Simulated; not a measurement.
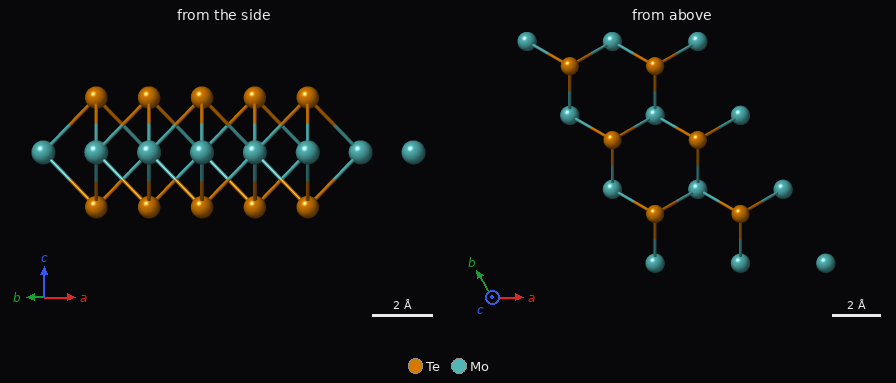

A ball-and-stick picture of a periodic sheet, seen from the side and from above. The surface normal points up in side views; the vacuum is left out. 2×3 cells are drawn in the plane, with atoms at the edges repeated.

The cell holds 2 Te, 1 Mo.

> Give the termination of both faces.

The top face ends in Te, the bottom face in Te. The two faces are alike.

> What is the thickness of the slab?

About 3.7 Å from the lowest to the highest atom.

> What is the order of the atomic planes, starting from the top?

Three planes: Te / Mo / Te.

> How is it built?

The Te atoms are each bonded to three Mo in a trigonal pyramidal arrangement at about 2.8 Å. Mo bonds to six Te in a trigonal prismatic arrangement at about 2.8 Å. The bonds build Te2Mo layers parallel to the surface.

The structure was taken from a structure listed in the Materials Project. The cell was then strained or its atoms displaced on purpose. It was run through an electronic-structure code as a DFT input.

At this level of theory the run's own cell isn't at rest (force components up to 0.7 eV/Å), so its distances can differ from those at equilibrium, the more so the softer the solid.

Run time: the r2SCAN single point behind this (3 atoms in its input) needed 17 s on one thread of virtual AMD Turin (Zen 5), with a peak memory of 0.89 GiB. Launch command: `dft run input.yaml --threads 1 --pin off --max-ram 2560MiB --backend cpu --events-out ev --progress --plain --runs-dir out`. The host was shared, so the time is rough. The program was a development build.
